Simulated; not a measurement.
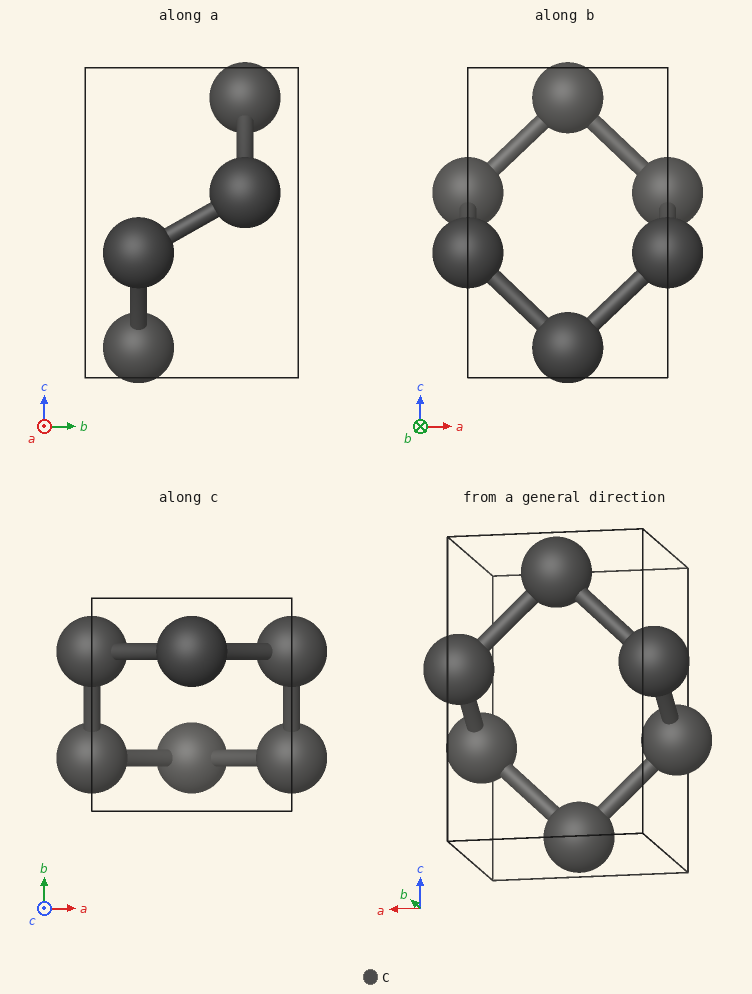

Shown here is a ball-and-stick view of the crystal, taken along the a axis, along the b axis, along the c axis and from a general direction. One conventional unit cell is framed, with atoms on its boundary repeated.

The box has a = 2.35 Å, b = 2.50 Å, c = 3.64 Å, α = 90.00°, β = 90.00°, γ = 90.00°.

Treated as bonds: C–C up to 1.76 Å (cut-off distances).

Give the number of atoms in the outlined cell.

4 (carbon), counting shared atoms by their share.

What are the crystal system and the lattice centring?

Body-centred orthorhombic.

State the space group and its number.

Imma (No. 74), with C on 4e.

What extended units do the bonds make?

The bonds build a three-dimensional framework.

The initial geometry was a structure as deposited in the Crystallography Open Database. The cell was then strained or its atoms displaced on purpose. A calculation with the program used it as input.

At this level of theory the cell isn't at rest (compressed, at 40 GPa and force components up to 6.9 eV/Å), so its distances can differ from those at equilibrium, the more so the softer the solid.

Run time: the PBE single point behind this (2 atoms in its input) needed 3 s of wall time on one thread (processor not recorded). The program was a development build.
